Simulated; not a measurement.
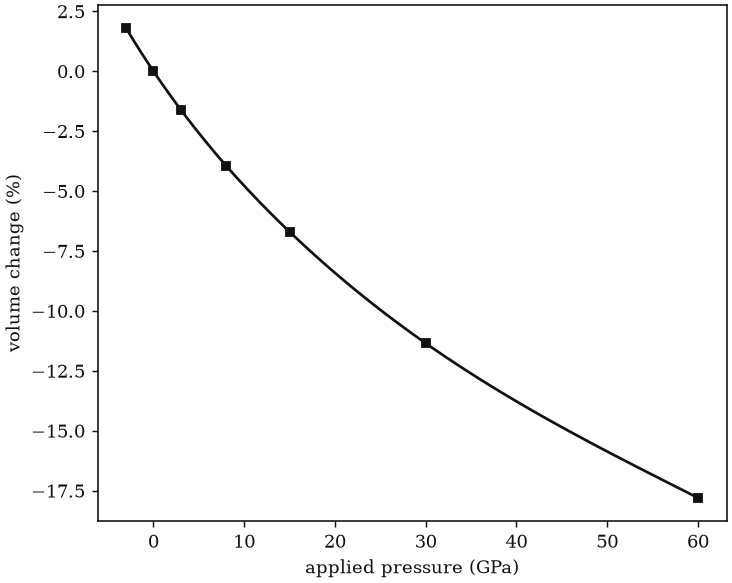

The plot gives the computed volume change against applied pressure for HgPt, space group P4/mmm (No. 123).

Structure:
```xyz
2
Lattice="2.9771 0.0000 0.0000 0.0000 2.9771 0.0000 0.0000 0.0000 3.8718" Properties=species:S:1:pos:R:3 pbc="T T T"
Hg    0.0000    0.0000    0.0000
Pt    1.4886    1.4886    1.9359
```

Method: volume, enthalpy and cell of a crystal along a series of hydrostatic pressures at zero temperature, keeping its symmetry; changes are against the given cell; the k mesh follows the cell and the gap; plane waves with PAW datasets, Γ-centred k mesh; energies extrapolated to zero smearing. Level: PBEsol, no spin polarisation.

- wave cutoff: 420 eV
- occupations: Gaussian
- k mesh at zero pressure: 14×14×12
- smearing width at zero pressure: 0.1 eV

From this curve and the settings, what does the calculation give for the change of a, change of c and enthalpy change at the same points?

The change of a falls from 0.60 % at applied pressure −3 GPa to −6.54 % at 60 GPa. The change of c falls from 0.59 % at applied pressure −3 GPa to −5.90 % at 60 GPa. The enthalpy change rises from −0.32 eV/atom at applied pressure −3 GPa to 5.74 eV/atom at 60 GPa.

```json
{"applied pressure (GPa)": "-3", "change of a (%)": "0.60", "change of c (%)": "0.59", "enthalpy change (eV/atom)": "-0.32"}
{"applied pressure (GPa)": "0", "change of a (%)": "0.00", "change of c (%)": "0.00", "enthalpy change (eV/atom)": "0.00"}
{"applied pressure (GPa)": "3", "change of a (%)": "-0.54", "change of c (%)": "-0.52", "enthalpy change (eV/atom)": "0.32"}
{"applied pressure (GPa)": "8", "change of a (%)": "-1.37", "change of c (%)": "-1.25", "enthalpy change (eV/atom)": "0.84"}
{"applied pressure (GPa)": "15", "change of a (%)": "-2.36", "change of c (%)": "-2.14", "enthalpy change (eV/atom)": "1.55"}
{"applied pressure (GPa)": "30", "change of a (%)": "-4.09", "change of c (%)": "-3.63", "enthalpy change (eV/atom)": "3.01"}
{"applied pressure (GPa)": "60", "change of a (%)": "-6.54", "change of c (%)": "-5.90", "enthalpy change (eV/atom)": "5.74"}
```

Time and hardware: 7 timed runs behind this (inputs of 2 atoms) needed 18 to 45 s of wall time each (median 25 s), on one thread of Arm Neoverse V2 (where recorded). For example: PBEsol cell relaxation, 45 s. Launch command of the longest: `dft run input.yaml --threads 1 --pin off --max-ram 3072MiB --backend cpu --events-out ev --progress --plain --runs-dir out`. Some hosts were shared, so the times are rough. The program was a development build.
